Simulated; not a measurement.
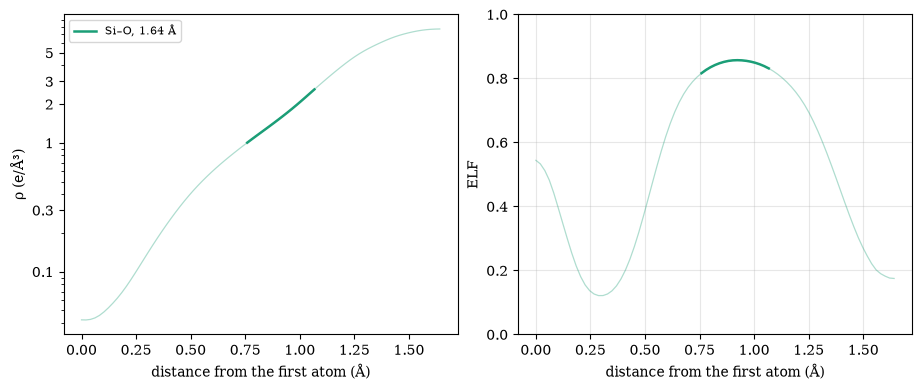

Figure. SiO₂. Valence charge density (pseudo) and ELF along straight lines between neighbouring atoms. Thin, pale parts lie inside the atomic spheres.

Space group Fddd; a structure from a database of computed crystals, not necessarily the ambient phase; changed on purpose from its base cell (volume × 1.10, shape and atoms relaxed); computed pressure about −11 GPa in this cell.

All numbers below come from DFT r2SCAN, scalar-relativistic, plane waves, PAW.

Core electrons are frozen (PAW), and the valence fields are smoothed inside the atomic spheres.

The calculation's input:

```
crystal:
  lattice:
    - [0.0, 4.8834075878, 7.5718045149]
    - [2.4362453598, 0.0, 7.5718045149]
    - [2.4362453598, 4.8834075878, 0.0]
  atoms:
    - { symbol: Si, position: [0.5638287645, 0.5638287645, 0.9361712355] }
    - { symbol: Si, position: [0.3138287645, 0.3138287645, 0.6861712355] }
    - { symbol: Si, position: [0.6861712355, 0.6861712355, 0.3138287645] }
    - { symbol: Si, position: [0.9361712355, 0.9361712355, 0.5638287645] }
    - { symbol: O, position: [0.625, 0.125, 0.625] }
    - { symbol: O, position: [0.625, 0.625, 0.125] }
    - { symbol: O, position: [0.625, 0.625, 0.625] }
    - { symbol: O, position: [0.125, 0.625, 0.625] }
    - { symbol: O, position: [0.1929677532, 0.8070322468, 0.1929677532] }
    - { symbol: O, position: [0.8070322468, 0.1929677532, 0.8070322468] }
    - { symbol: O, position: [0.4429677532, 0.0570322468, 0.4429677532] }
    - { symbol: O, position: [0.0570322468, 0.4429677532, 0.0570322468] }
basis:
  ecutwfc: 500
kpoints:
  mp_grid: { grid: [6, 6, 6] }
hamiltonian:
  xc: r2scan
scf:
  occupations: { method: gaussian, width: 0.02 }
output:
  forces: true
  stress: true
  eigenvalues: true
  write_density: true
  write_potential: true
  elf: true
  volumetric_format: npy
relax:
  adjacent_minimum: "off"
  f_tol: 0.01
  max_steps: 30
  cell: { stress_tol: 0.1, fix: [volume] }
```

Launched as:

```sh
dft run input.yaml --threads 2 --pin off --max-ram 5120MiB --backend cpu --events-out ev --progress --plain --runs-dir out
```

Below, planes, directions and counts refer to the conventional cell (a = 4.87 Å, b = 9.78 Å, c = 15.12 Å, α = 90.00°, β = 90.00°, γ = 90.00°).

The fields are those of the run's last geometry, not of the input's.

Q: What can be read from the curves?

A: Si–O (1.64 Å): ρ at the midpoint is about 1.2 e/Å³; the ELF peaks at about 0.85 between the atoms; a polar covalent bond.

Timing: the r2SCAN fixed-volume relaxation behind this (12 atoms in its input) took 2.8 min of wall time on 2 threads of Arm Neoverse V1, with a peak memory of 1.4 GiB. The host was shared with other jobs. The program was a development build.
